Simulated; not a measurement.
Consider Hg.

Input file:

```
crystal:
  lattice:
    - [-2.92975414, 2.92975414, 1.57255255]
    - [2.92975414, -2.92975414, 1.57255255]
    - [2.92975414, 2.92975414, -1.57255255]
  atoms:
    - { symbol: Hg, position: [0.75, 0.25, 0.5] }
    - { symbol: Hg, position: [0.0, 0.0, 0.0] }
basis:
  ecutwfc: 420
kpoints:
  mp_grid: { grid: [16, 16, 16] }
hamiltonian:
  xc: pbe
scf:
  occupations: { method: gaussian, width: 0.1 }
output:
  forces: true
  stress: true
  eigenvalues: true
  write_density: true
  write_potential: true
  elf: true
  volumetric_format: npy
relax:
  adjacent_minimum: "off"
  f_tol: 0.005
  max_steps: 80
  cell: { stress_tol: 0.05 }
```

Run with:

```sh
dft run input.yaml --threads 1 --pin off --max-ram 2560MiB --backend cpu --events-out ev --progress --plain --runs-dir out
```

Below, planes, directions and counts refer to the conventional cell (a = 6.01 Å, b = 6.01 Å, c = 3.20 Å, α = 90.00°, β = 90.00°, γ = 90.00°).

The fields are those of the relaxed geometry.

Space group I4₁/amd; a structure from a database of computed crystals, not necessarily the ambient phase.

The calculation used DFT PBE, scalar-relativistic, plane waves, PAW.

What will maps of the valence pseudo-density and electron localisation function show?

Answer. Hg–Hg (3.11 Å): the density is about 0.19 e/Å³ at the midpoint; the ELF is about 0.20 at the midpoint; no localised pair shows between them.
Hg–Hg (3.20 Å): ρ is about 0.15 e/Å³ halfway; the ELF is about 0.15 at the midpoint (no shared electron pair shows on this line).

Does the calculation make it a metal, or give it a gap?

Answer. It has no gap at the Fermi level in this calculation.

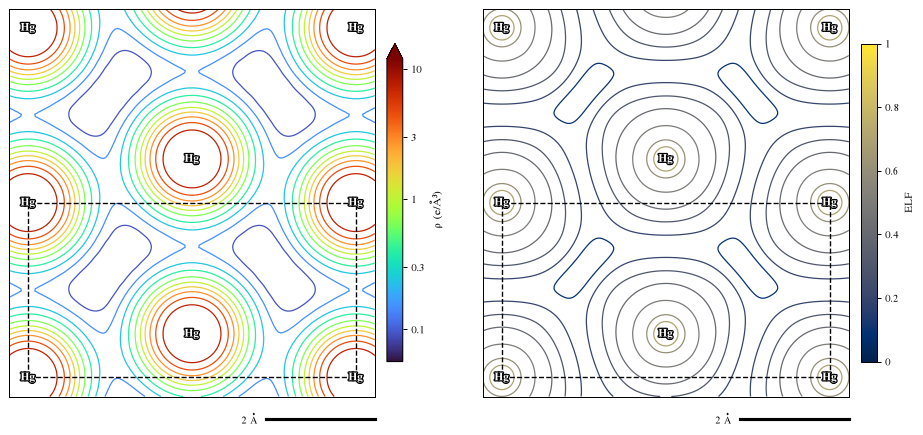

Computed valence pseudo-density and electron localisation function on the (010) plane of the conventional cell, in this order. 

The density is the valence pseudo-density of a PAW calculation; it isn't the true density close to the nuclei.

Cost: a run of the PBE cell relaxation behind this (2 atoms in its input) needed 1.7 min on one thread of Arm Neoverse V2. The host was shared, and the program was a development build.
